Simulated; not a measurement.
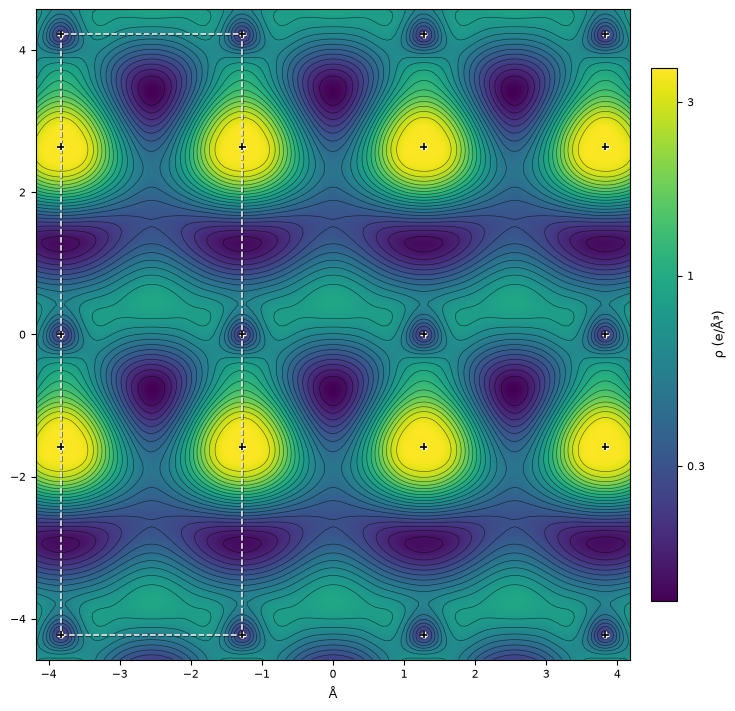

The valence pseudo-density on a plane through atoms (crosses mark nuclei in the plane).

Level of theory: DFT PBE, scalar-relativistic, plane waves, PAW.

Candidates:
A. BN, a = 2.55 Å, b = 2.55 Å, c = 8.45 Å, α = 90.00°, β = 90.00°, γ = 120.00°. Space group P6₃mc; a cell that goes back to a database of computed crystals (as listed there, or changed since), not necessarily the ambient phase.
B. Ga3Sb, a = 4.57 Å, b = 4.57 Å, c = 8.44 Å, α = 90.00°, β = 90.00°, γ = 90.00°. Space group I4/mmm; a cell that goes back to a database of computed crystals (as listed there, or changed since), not necessarily the ambient phase.

Which system is this?

Candidate A: BN on the (100) plane of the calculation cell, which holds B and N. B–N (1.58 Å): ρ at the midpoint is about 1.4 e/Å³.

Time and hardware: of two timed runs behind this (PBE single point; inputs of 4 to 8 atoms), the shorter took 1.4 s of wall time and the longer 78 s, on 1 to 2 threads of AMD EPYC 9R45 (Zen 5). The hosts were shared, and the program was a development build.
